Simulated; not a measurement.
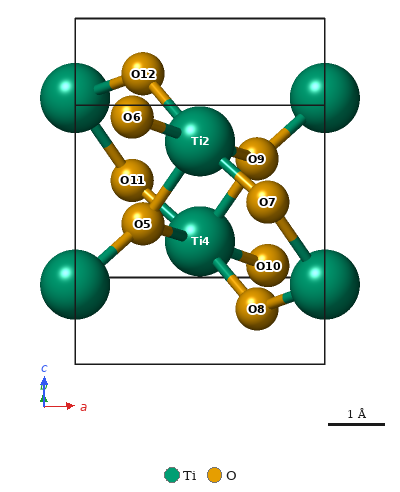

**Figure 1.** The structure as given in the input (ball-and-stick view of the cell of the calculation, seen at an oblique angle; atoms are numbered from 1 in the order of the input). Near neighbours in the crystal (not all of them lie inside the picture): Ti has 6 O at 1.87 to 2.06 Å; O has 3 Ti at 1.87 to 2.06 Å.

## Two runs on TiO2

System: TiO2 (Pbcn, 12 atoms in the cell).
Method of the first run: DFT, PBE+U, PAW, plane waves, scalar-relativistic, Ueff = 6.6 eV on Ti d, spin-polarised.

The structure derives from an entry of the Crystallography Open Database. Text and figures count atoms from 1; the logs count them from 0 in places.

The input, the first run:
```yaml
crystal:
  lattice:
    - [4.5318, 0.0, 0.0]
    - [0.0, 5.5019, 0.0]
    - [0.0, 0.0, 4.9063]
  atoms:
    - { symbol: Ti, position: [0.0, 0.1704, 0.25], spin: 1.0 }
    - { symbol: Ti, position: [0.5, 0.3296, 0.75], spin: 1.0 }
    - { symbol: Ti, position: [0.0, 0.8296, 0.75], spin: 1.0 }
    - { symbol: Ti, position: [0.5, 0.6704, 0.25], spin: 1.0 }
    - { symbol: O, position: [0.2716, 0.3814, 0.4142] }
    - { symbol: O, position: [0.2284, 0.1186, 0.9142] }
    - { symbol: O, position: [0.7716, 0.1186, 0.5858] }
    - { symbol: O, position: [0.7284, 0.3814, 0.0858] }
    - { symbol: O, position: [0.7284, 0.6186, 0.5858] }
    - { symbol: O, position: [0.7716, 0.8814, 0.0858] }
    - { symbol: O, position: [0.2284, 0.8814, 0.4142] }
    - { symbol: O, position: [0.2716, 0.6186, 0.9142] }
magnetization:
  spin_polarized: true
hamiltonian:
  xc: pbe
  pseudopotentials: { kind: paw }
  hubbard: { sites: [{ species: Ti, l: d, u_eff: 6.6 }] }
basis:
  ecutwfc: 420
kpoints:
  mp_grid: { grid: [4, 3, 4] }
scf:
  occupations: { method: fermi_dirac, width: 0.1 }
  lower_state_search: "off"
output:
  forces: true
  stress: true
  write_density: true
  write_potential: true
  elf: true
  volumetric_format: npy
```

Launched with:
```bash
dft run input.yaml --threads 4 --pin off --max-ram 9216MiB --backend cpu --events-out ev --progress --plain --runs-dir out
```

Hardware: 4 threads of Intel Xeon @ 2.50GHz (Skylake/Cascade Lake), 12 GiB of memory available, shared host.

Output, shortened to warnings, some set-up lines, iterations and results (the first run):
```
WARN: the starting moments were not kept: the SCF closed with an absolute magnetisation of 5.6e-6 μB, where they sum to 4 μB in size (4 sites). That is at most 0.1 of that sum. Measured as dr2_m measures the in/out step, that magnetisation stands 2.6e-12 eV from none, at or under the dr2_threshold of 1.0e-7 eV: it is no larger than a step whose dr2_m would equal this threshold. The system may …
Basis set: ecut = 420 eV, 2409 PW (Γ), exchange–correlation on 64×80×72 points (8 copies of the dense FFT grid, shifted against one another)
Symmetry: 8 space group operations
k-points: 18 of 48
Initial density: superposition of atomic densities (chi_scale 0.1, normalization cell, long waves kept (reshape's long-wave potential 0.00 eV rms))
[...]
SCF iter   1: F=—  HF=-14533.914422 eV  |F-HF|=—  |Δ(HF+E_count)|=         —  Δρ=7.83e-2 (↑7.83e-2 ↓6.56e-2)  dr2=1.68e1  dr2_m=2.15e0  M=0.000 μB ∫|m|=1.570 μB  β_m=0.30  …
SCF iter   2: F=—  HF=-14531.947665 eV  |F-HF|=—  |Δ(HF+E_count)|=    1.97e0  Δρ=4.02e-2 (↑4.02e-2 ↓3.79e-2)  dr2=2.68e0  dr2_m=1.01e0  M=0.000 μB ∫|m|=1.684 μB  β_m=0.30  …
SCF iter   3: F=—  HF=-14532.262273 eV  |F-HF|=—  |Δ(HF+E_count)|=   3.15e-1  Δρ=2.91e-2 (↑2.44e-2 ↓2.91e-2)  dr2=6.19e-1  dr2_m=5.06e-1  M=0.000 μB ∫|m|=1.604 μB  β_m=0.30  …
SCF iter   4: F=—  HF=-14532.719396 eV  |F-HF|=—  |Δ(HF+E_count)|=   4.57e-1  Δρ=2.30e-2 (↑2.30e-2 ↓1.46e-2)  dr2=3.78e-1  dr2_m=3.21e-1  M=0.000 μB ∫|m|=1.239 μB  β_m=0.30  …
SCF iter   5: F=—  HF=-14532.820716 eV  |F-HF|=—  |Δ(HF+E_count)|=   1.01e-1  Δρ=1.32e-2 (↑1.32e-2 ↓1.23e-2)  dr2=1.07e-2  dr2_m=1.76e-1  M=0.000 μB ∫|m|=1.109 μB  β_m=0.30  …
[... 6 lines ...]
SCF iter  12: F=—  HF=-14533.136292 eV  |F-HF|=—  |Δ(HF+E_count)|=   9.51e-5  Δρ=5.02e-5 (↑5.02e-5 ↓2.48e-5)  dr2=1.67e-6  dr2_m=8.06e-7  M=0.000 μB ∫|m|=0.003 μB  β_m=0.88  …
SCF iter  13: F=—  HF=-14533.136293 eV  |F-HF|=—  |Δ(HF+E_count)|=   7.41e-7  Δρ=8.08e-6 (↑7.68e-6 ↓8.08e-6)  dr2=1.47e-7  dr2_m=7.99e-9  M=-0.000 μB ∫|m|=0.000 μB  β_m=0.94  …
SCF iter  14: F=-14533.136293 eV  HF=-14533.136293 eV  |F-HF|=1.07e-9  |Δ(HF+E_count)|=   8.82e-8  Δρ=1.80e-6 (↑1.29e-6 ↓1.80e-6)  dr2=7.65e-9  dr2_m=5.21e-10  M=0.000 μB …
SCF iter  15: F=-14533.136293 eV  HF=-14533.136293 eV  |F-HF|=2.29e-10  |Δ(HF+E_count)|=   4.41e-9  Δρ=3.88e-7 (↑3.88e-7 ↓3.83e-7)  dr2=7.18e-10  dr2_m=7.12e-12  M=0.000 μB …
SCF 1 converged in 15 iterations: F = -14533.136293 eV  dr2 = 7.18e-10
SCF converged after 15 iterations
Magnetization: 0.0000 μB (48.0000 up, 48.0000 down)
Absolute magnetization: 0.0000 μB (∫|ρ↑−ρ↓|, with the PAW one-centre terms)
Spin contamination: 0.0000 ħ² per cell (⟨S²⟩ above its minimum at these occupations)
Per-site moments (μB) at R_I (Å): [(2.1088853794930936e-7, 0.7730017753893531), (2.1088853790419043e-7, 0.7730017753893532), (2.1088853797849878e-7, 0.773001775389353), (2.1088853794443487e-7, 0.773001775389353), (-1.0843687723370488e-7, 0.7730017753893533), (-1.0843687727569236e-7, …
Free energy (F): -14533.136293 eV
Harris-Foulkes:  -14533.136293 eV  (|F-HF|=2.29e-10)
Internal energy: -14533.136293 eV  (E = F + TS)
E sigma→0 (E₀):  -14533.136293 eV
Entropy (-TS):   -0.000000 eV (-0.000 meV/atom)
Fermi energy:    11.307495 eV
--- Per-component energies (eV) ---
  E_band       = -748.892172
  E_kinetic    = 2499.095779
  E_local      = -5944.380805  (includes V_loc(G=0)·N_el)
  E_nonlocal   = 384.679374
  E_hartree    = 2247.495567
  E_xc         = -988.851956
  E_vxc        = -1252.433283  (∫ρ·V_xc dr)
  E_hubbard    = 20.133776  (on-site DFT+U / exact-exchange correction)
  E_vhub       = 14.133741  (the Hubbard potential's part of the band-sum identity)
  E_paw        = -5440.290635  (= ΣΔE_a)
  E_vpaw       = -944.999790  (= ΣTr[D̂ρ^β])
  E_aug_tail   = 0.020444  (compensation charges beyond the density's cutoff)
  E_ewald      = -7311.037836
  E_smearing   = -0.000000  (= −TS)
  E_closure    = -0.000000  (closes the sum)
  Σ components = -14533.136293   (vs F -14533.136293, Δ=0.00e0)
--- Forces (eV/Å), atoms counted from 1 ---
  atom   1  Ti    -0.00000000    -0.36380722     0.00000000
  atom   2  Ti     0.00000000     0.36380722     0.00000000
  atom   3  Ti     0.00000000     0.36380722    -0.00000000
  atom   4  Ti    -0.00000000    -0.36380722    -0.00000000
  atom   5  O      0.21338785     0.35066840     0.27466871
  atom   6  O     -0.21338785    -0.35066840     0.27466871
  atom   7  O      0.21338785    -0.35066840    -0.27466871
  atom   8  O     -0.21338785     0.35066840    -0.27466871
  atom   9  O     -0.21338785    -0.35066840    -0.27466871
  atom  10  O      0.21338785     0.35066840    -0.27466871
  atom  11  O     -0.21338785     0.35066840     0.27466871
  atom  12  O      0.21338785    -0.35066840     0.27466871
  max |Σ_I F_I| component: 5.55e-17 eV/Å
--- Stress (GPa, compression-positive) ---
       12.252286       0.000000       0.000000
[...]
```

For the second run the input was changed thus:
```diff
-    - { symbol: Ti, position: [0.5, 0.3296, 0.75], spin: 1.0 }
-    - { symbol: Ti, position: [0.0, 0.8296, 0.75], spin: 1.0 }
+    - { symbol: Ti, position: [0.5, 0.3296, 0.75], spin: -1.0 }
+    - { symbol: Ti, position: [0.0, 0.8296, 0.75], spin: -1.0 }
-  write_density: true
-  write_potential: true
-  elf: true
-  volumetric_format: npy
```

How does the second run compare with the first run?

The energy is the same within 0.01 meV per atom. The SCF takes 17 iterations against 15.

Output, shortened to warnings, some set-up lines, iterations and results (the second run):
```
WARN: the starting moments were not kept: the SCF closed with an absolute magnetisation of 7.9e-6 μB, where they sum to 4 μB in size (4 sites). That is at most 0.1 of that sum. Measured as dr2_m measures the in/out step, that magnetisation stands 6.5e-12 eV from none, at or under the dr2_threshold of 1.0e-7 eV: it is no larger than a step whose dr2_m would equal this threshold. The system may …
Basis set: ecut = 420 eV, 2409 PW (Γ), exchange–correlation on 64×80×72 points (8 copies of the dense FFT grid, shifted against one another)
Symmetry: 4 space group operations
k-points: 18 of 48 (time reversal used)
Initial density: superposition of atomic densities (chi_scale 0.1, normalization cell, long waves kept (reshape's long-wave potential 0.00 eV rms))
[...]
SCF iter   1: F=—  HF=-14533.993549 eV  |F-HF|=—  |Δ(HF+E_count)|=         —  Δρ=7.04e-2 (↑7.04e-2 ↓7.04e-2)  dr2=1.66e1  dr2_m=1.90e0  M=-0.000 μB ∫|m|=1.263 μB  β_m=0.30  …
SCF iter   2: F=—  HF=-14531.987049 eV  |F-HF|=—  |Δ(HF+E_count)|=    2.01e0  Δρ=3.75e-2 (↑3.75e-2 ↓3.75e-2)  dr2=2.69e0  dr2_m=8.71e-1  M=-0.000 μB ∫|m|=1.341 μB  β_m=0.30  …
SCF iter   3: F=—  HF=-14532.257249 eV  |F-HF|=—  |Δ(HF+E_count)|=   2.70e-1  Δρ=2.59e-2 (↑2.59e-2 ↓2.58e-2)  dr2=6.12e-1  dr2_m=4.50e-1  M=0.000 μB ∫|m|=1.267 μB  β_m=0.30  …
SCF iter   4: F=—  HF=-14532.688234 eV  |F-HF|=—  |Δ(HF+E_count)|=   4.31e-1  Δρ=1.87e-2 (↑1.87e-2 ↓1.87e-2)  dr2=3.07e-1  dr2_m=3.17e-1  M=0.000 μB ∫|m|=0.968 μB  β_m=0.30  …
SCF iter   5: F=—  HF=-14532.807529 eV  |F-HF|=—  |Δ(HF+E_count)|=   1.19e-1  Δρ=1.29e-2 (↑1.29e-2 ↓1.29e-2)  dr2=1.07e-2  dr2_m=1.82e-1  M=0.000 μB ∫|m|=0.852 μB  β_m=0.30  …
[... 8 lines ...]
SCF iter  14: F=—  HF=-14533.136293 eV  |F-HF|=—  |Δ(HF+E_count)|=   8.12e-7  Δρ=7.49e-6 (↑7.49e-6 ↓7.23e-6)  dr2=2.17e-7  dr2_m=9.36e-9  M=0.000 μB ∫|m|=0.000 μB  β_m=0.97  …
SCF iter  15: F=-14533.136293 eV  HF=-14533.136293 eV  |F-HF|=1.39e-8  |Δ(HF+E_count)|=   1.41e-8  Δρ=2.38e-6 (↑1.77e-6 ↓2.38e-6)  dr2=1.71e-8  dr2_m=4.84e-10  M=0.000 μB …
SCF iter  16: F=-14533.136293 eV  HF=-14533.136293 eV  |F-HF|=2.24e-9  |Δ(HF+E_count)|=   1.80e-9  Δρ=1.08e-6 (↑1.08e-6 ↓7.54e-7)  dr2=3.09e-9  dr2_m=1.05e-10  M=0.000 μB …
SCF iter  17: F=-14533.136293 eV  HF=-14533.136293 eV  |F-HF|=2.58e-10  |Δ(HF+E_count)|=  1.16e-10  Δρ=2.89e-7 (↑2.89e-7 ↓2.86e-7)  dr2=3.40e-10  dr2_m=1.44e-11  M=0.000 μB …
SCF 1 converged in 17 iterations: F = -14533.136293 eV  dr2 = 3.40e-10
SCF converged after 17 iterations
Magnetization: 0.0000 μB (48.0000 up, 48.0000 down)
Absolute magnetization: 0.0000 μB (∫|ρ↑−ρ↓|, with the PAW one-centre terms)
Spin contamination: 0.0000 ħ² per cell (⟨S²⟩ above its minimum at these occupations)
Per-site moments (μB) at R_I (Å): [(-5.150540218412691e-8, 0.7730017753893531), (6.285737722171419e-8, 0.7730017753893532), (6.285737726041706e-8, 0.773001775389353), (-5.150540231864839e-8, 0.773001775389353), (-5.250959414476547e-7, 0.7730017753893533), (5.117355568819445e-7, 0.7730017753893532), …
Free energy (F): -14533.136293 eV
Harris-Foulkes:  -14533.136293 eV  (|F-HF|=2.58e-10)
Internal energy: -14533.136293 eV  (E = F + TS)
E sigma→0 (E₀):  -14533.136293 eV
Entropy (-TS):   -0.000000 eV (-0.000 meV/atom)
Fermi energy:    11.307490 eV
--- Per-component energies (eV) ---
  E_band       = -748.892642
  E_kinetic    = 2499.095800
  E_local      = -5944.381118  (includes V_loc(G=0)·N_el)
  E_nonlocal   = 384.679445
  E_hartree    = 2247.495808
  E_xc         = -988.851936
  E_vxc        = -1252.433257  (∫ρ·V_xc dr)
  E_hubbard    = 20.133787  (on-site DFT+U / exact-exchange correction)
  E_vhub       = 14.133756  (the Hubbard potential's part of the band-sum identity)
  E_paw        = -5440.290686  (= ΣΔE_a)
  E_vpaw       = -944.999850  (= ΣTr[D̂ρ^β])
  E_aug_tail   = 0.020444  (compensation charges beyond the density's cutoff)
  E_ewald      = -7311.037836
  E_smearing   = -0.000000  (= −TS)
  E_closure    = -0.000000  (closes the sum)
  Σ components = -14533.136293   (vs F -14533.136293, Δ=0.00e0)
--- Forces (eV/Å), atoms counted from 1 ---
  atom   1  Ti     0.00000000    -0.36380837     0.00000000
  atom   2  Ti     0.00000000     0.36380408     0.00000000
  atom   3  Ti     0.00000000     0.36380408     0.00000000
  atom   4  Ti     0.00000000    -0.36380837     0.00000000
  atom   5  O      0.21339083     0.35066774     0.27467052
  atom   6  O     -0.21338649    -0.35066592     0.27466697
  atom   7  O      0.21338649    -0.35066592    -0.27466697
  atom   8  O     -0.21339083     0.35066774    -0.27467052
  atom   9  O     -0.21338649    -0.35066592    -0.27466697
  atom  10  O      0.21339083     0.35066774    -0.27467052
  atom  11  O     -0.21339083     0.35066774     0.27467052
  atom  12  O      0.21338649    -0.35066592     0.27466697
  max |Σ_I F_I| component: 1.32e-6 eV/Å
--- Stress (GPa, compression-positive) ---
       12.252279       0.000000       0.000000
[...]
```

The two runs side by side:

| quantity | the first run | the second run |
| --- | --- | --- |
| outcome | converged | converged |
| free energy per atom (eV) | −1211.0947 | −1211.0947 |
| net moment of the cell (μB) | 0.00 | 0.00 |
| absolute moment of the cell (μB) | 0.00 | 0.00 |
| pressure (GPa) | 12.32 | 12.32 |
| largest force (eV/Å) | 0.494 | 0.494 |
| SCF iterations | 15 | 17 |
| irreducible k-points | 18 | 18 |
| plane waves at Γ | 2409 | 2409 |
| wall time (shared host) | 13 s | 15 s |

For both runs: Warnings: starting moments were lost or changed. The cell is under a pressure of 12.3 GPa at this level, so it is not at its volume of zero pressure.
